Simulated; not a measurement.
# Calculations on TiCl3

### Relaxation

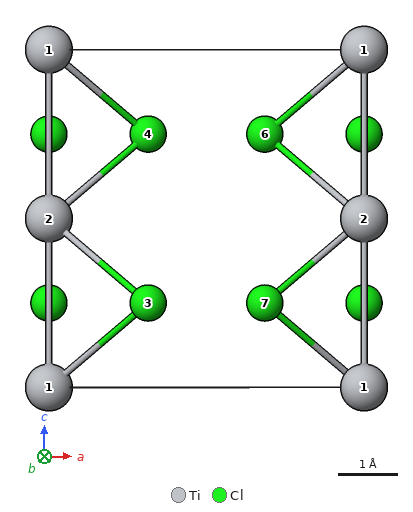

Starting structure of crystalline TiCl3 (set up in P6_3/mcm) (coarse preliminary run). Style: ball-and-stick. Shown: the cell of the calculation, along the b axis.

The calculation used an electronic-structure code, DFT PBE+D3(BJ), scalar-relativistic, plane waves, PAW.

The input:
```yaml
crystal:
  lattice:
    - [6.270000311, 0.0, 0.0]
    - [-3.1350001555, 5.4299795511, 0.0]
    - [0.0, 0.0, 5.82]
  atoms:
    - { symbol: Ti, position: [0.0, 0.0, 0.0], spin: 0.23 }
    - { symbol: Ti, position: [0.0, 0.0, 0.5], spin: 0.23 }
    - { symbol: Cl, position: [0.315, 0.0, 0.25] }
    - { symbol: Cl, position: [0.315, 0.315, 0.75] }
    - { symbol: Cl, position: [0.0, 0.315, 0.25] }
    - { symbol: Cl, position: [0.685, 0.0, 0.75] }
    - { symbol: Cl, position: [0.685, 0.685, 0.25] }
    - { symbol: Cl, position: [0.0, 0.685, 0.75] }
basis:
  ecutwfc: 420
kpoints:
  mp_grid: { grid: [6, 6, 4] }
hamiltonian:
  xc: pbe
  dispersion: d3bj
scf:
  occupations: { method: gaussian, width: 0.1 }
output:
  forces: true
  stress: true
  eigenvalues: true
  populations: true
magnetization:
  spin_polarized: true
relax:
  adjacent_minimum: "off"
  f_tol: 0.05
  max_steps: 80
  cell: { stress_tol: 0.5 }
```

Run as
```bash
dft run input.yaml --threads 2 --pin off --max-ram 5120MiB --backend cpu --events-out ev --progress --plain --runs-dir out
```

Q: What does the optimiser find from here?

A: The largest moves relative to the cell, 0.012 Å, are those of Cl3, Cl4, Cl5, Cl6, Cl7 and Cl8. Cl8 goes along +b. Ti stays in place. Cell: a = b 6.270 → 6.201 Å (−1.1 %), c 5.820 → 5.660 Å (−2.7 %). Volume −4.9 %. Some distances before and after: Ti1–Ti2 2.910 → 2.830 Å, Ti1–Cl3 2.453 → 2.403 Å. The space group stays P6_3/mcm (No. 193). After 2 accepted moves (3 points after the start) the energy has fallen by 16.8 meV per atom. Largest force component: 0.61 eV/Å at the start, 0.019 eV/Å at the end. The pressure goes from −3.34 to 0.01 GPa. The SCF was repeated once at an unchanged geometry on a basis and grid sized afresh for the cell, which shifted the energy by less than 0.05 meV per atom at most. The run took 33 s on 2 threads of Intel(R) Xeon(R) Platinum 8488C (Sapphire Rapids), on a shared host, peak memory 0.73 GiB.

History of the run:

| step | E − E(0), meV/atom | largest force component, eV/Å | pressure, GPa | volume, Å³/atom | note |
| --- | --- | --- | --- | --- | --- |
| 0 | 0.00 | 0.6143 | -3.34 | 24.768 |  |
| 1 | -16.44 | 0.0524 | -0.02 | 24.072 |  |
| 2 | -16.80 | 0.0190 | 0.01 | 23.564 |  |
| 3 | -16.76 | 0.0190 | 0.01 | 23.564 | same geometry, new basis |

The end point in the same view:

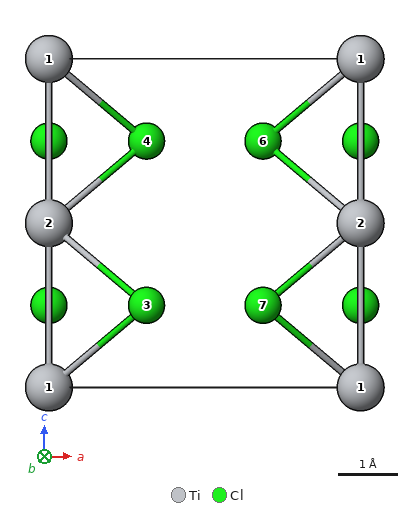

### Relaxation

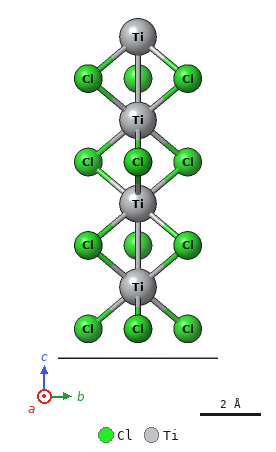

Starting structure of a slab of composition TiCl3 (cut from the P6_3/mcm phase). A ball-and-stick model of the cell of the calculation, outlined in the plane, without the vacuum (origin shifted), seen along the a axis.

Case: (0 0 1) slab, atoms relaxed. The slab is the (0 0 1) face of TiCl3.

Computed with an electronic-structure code, DFT PBE+D3(BJ), scalar-relativistic, plane waves, PAW.

Input
```yaml
crystal:
  lattice:
    - [6.2110569288, 0.0, 0.0]
    - [-3.1055284644, 5.3789330847, 0.0]
    - [0.0, 0.0, 24.8897692767]
  atoms:
    - { symbol: Cl, position: [0.0, 0.3127467296, 0.3013286269] }
    - { symbol: Cl, position: [0.6872532704, 0.6872532704, 0.3013286269] }
    - { symbol: Cl, position: [0.3127467296, 0.0, 0.3013286269] }
    - { symbol: Ti, position: [0.0, 0.0, 0.3580918764], spin: 0.14 }
    - { symbol: Cl, position: [0.6872532704, 0.0, 0.4148551258] }
    - { symbol: Cl, position: [0.0, 0.6872532704, 0.4148551258] }
    - { symbol: Cl, position: [0.3127467296, 0.3127467296, 0.4148551258] }
    - { symbol: Ti, position: [0.0, 0.0, 0.4716183753], spin: 0.14 }
    - { symbol: Cl, position: [0.0, 0.3127467296, 0.5283816247] }
    - { symbol: Cl, position: [0.6872532704, 0.6872532704, 0.5283816247] }
    - { symbol: Cl, position: [0.3127467296, 0.0, 0.5283816247] }
    - { symbol: Ti, position: [0.0, 0.0, 0.5851448742], spin: 0.14 }
    - { symbol: Cl, position: [0.6872532704, 0.0, 0.6419081236] }
    - { symbol: Cl, position: [0.0, 0.6872532704, 0.6419081236] }
    - { symbol: Cl, position: [0.3127467296, 0.3127467296, 0.6419081236] }
    - { symbol: Ti, position: [0.0, 0.0, 0.6986713731], spin: 0.14 }
basis:
  ecutwfc: 420
kpoints:
  mp_grid: { grid: [6, 6, 1] }
hamiltonian:
  xc: pbe
  dispersion: d3bj
scf:
  occupations: { method: gaussian, width: 0.1 }
output:
  forces: true
  eigenvalues: true
  populations: true
  write_density: true
  write_potential: true
  elf: true
  volumetric_format: npy
magnetization:
  spin_polarized: true
relax:
  adjacent_minimum: "off"
  f_tol: 0.02
  max_steps: 60
efield:
  axis: 3
  dipole_correction: true
  ramp_width: 0.04
checkpoint:
  read: start.run
  write: ck
  compress: false
  write_wavefunctions: false
  write_every: 100000
```

Command:
```bash
dft run input.yaml --threads 2 --pin off --max-ram 5120MiB --backend cpu --events-out ev --progress --plain --runs-dir out
```

> Predict the outcome.

The largest move relative to the layer's centre is that of Ti16, 0.41 Å along the normal (−c). By element the largest moves are Ti 0.41 Å, Cl 0.23 Å. The cell stays as it was. Some distances before and after: Ti12–Ti16 2.826 → 2.396 Å, Ti4–Ti8 2.826 → 3.233 Å, Ti12–Cl13 2.402 → 2.622 Å, Cl1–Ti4 2.402 → 2.187 Å. Among the angles between lasting bonds that change: Cl1–Ti4–Cl6 180.0° → 161.8°, Cl13–Ti16–Cl14 88.9° → 107.0°, Ti12–Cl14–Ti16 72.1° → 58.1°. The energy falls by 1.922 eV per cell of the calculation in 7 accepted moves (8 points after the start). The largest force component goes from 5.9 to 0.0091 eV/Å. The line search rejected the trial step at point 7 of the run, counted from 0. The program noted that the starting moments weren't kept.

The end point in the same view:

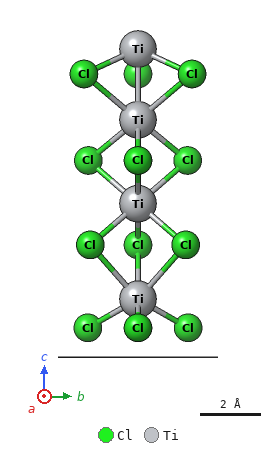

### A change

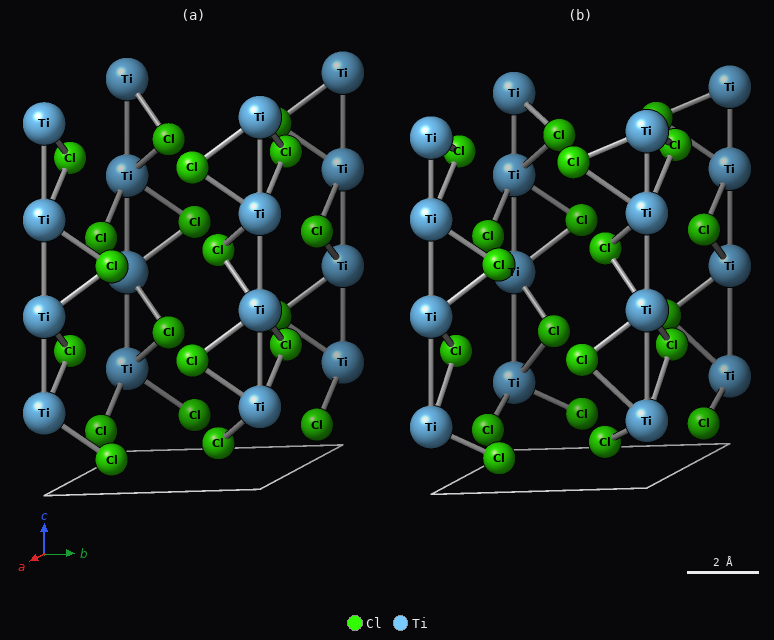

Left: a (0 0 1) slab of TiCl₃ as cut from the relaxed bulk. Right: the same structure after one change, at the same scale. Style: ball-and-stick. Shown: the cell of the calculation, outlined in the plane, without the vacuum, slightly off an axis.

These are results of DFT PBE+D3(BJ), scalar-relativistic, plane waves, PAW, not measurements. Set-up: plane-wave cutoff 420 eV; occupations gaussian; smearing width 0.1 eV; collinear spin. The k-mesh is chosen for each cell (6×6×6, 6×6×1).

The atoms of the slab are relaxed at the bulk's in-plane cell.

> And its effect?

The surface energy (mean of the two faces) falls from 1.41 to 0.94 J/m². The top spacing, between the Ti and Cl3 planes, goes from 1.41 to 0.85 Å (−40.1 %), the bottom one (Cl3 to Ti) from 1.41 to 0.97 Å (−31.3 %). The cell stays as it was. The atom that moves furthest relative to the layer's centre is a Ti atom (0.41 Å along the normal (−c)). Largest moves by element: Ti 0.41 Å, Cl 0.23 Å. Among the bonded contacts that change: Ti–Ti 2.826 → 2.396 to 3.233 Å, Cl–Ti 2.402 → 2.187 to 2.622 Å.
